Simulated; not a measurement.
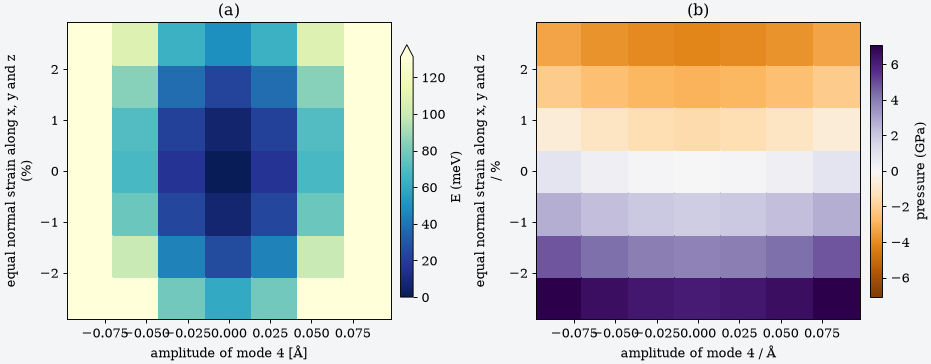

Ge (Fd-3m, No. 227; 2 atoms in the cell). The energy is mapped over a normal mode and a strain (zone-centre modes of the 2-atom cell of this scan) (x, y and z along the cube axes). Coordinates scanned: (1) amplitude of mode 4 (283 cm⁻¹), largest displacement in the unstrained cell; (2) equal normal strain along x, y and z. Nothing is relaxed (the pattern is fixed in fractional coordinates). The scan uses a 7 × 7 grid; 28 points were computed and 21 follow by symmetry. Points are written as (first, second). Energies are in meV per cell, from the lowest grid point. 3 points of the grid have a gap on the k-mesh. All numbers below come from DFT PBEsol, scalar-relativistic, plane waves, PAW. Settings: cutoff 420 eV, k-mesh 14×14×14, gaussian smearing 0.15 eV, no spin polarisation.

Panel (a) is the energy and panel (b) the computed pressure on the same grid.

The picture shows one coloured cell a grid point, one colour for all values above the top of the scale.

> How does the pressure vary over the map, and what is it at the lowest grid point?

It runs from −4.1 GPa at (0.000 Å, 2.50 %) to 7.1 GPa at (−0.084 Å, −2.50 %). At the lowest grid point, (0.000 Å, 0.00 %), it is 0.0 GPa.

PAW datasets: the set soft_1.

The run behind this (2 atoms in its input) took 7.1 min on one thread of Intel Xeon Platinum 8259CL (Skylake/Cascade Lake). Command: `dft run input.yaml --threads 1 --pin off --max-ram 2048MiB --backend cpu --events-out ev --progress --plain --runs-dir out`. The host was shared with other jobs. The program was a development build.
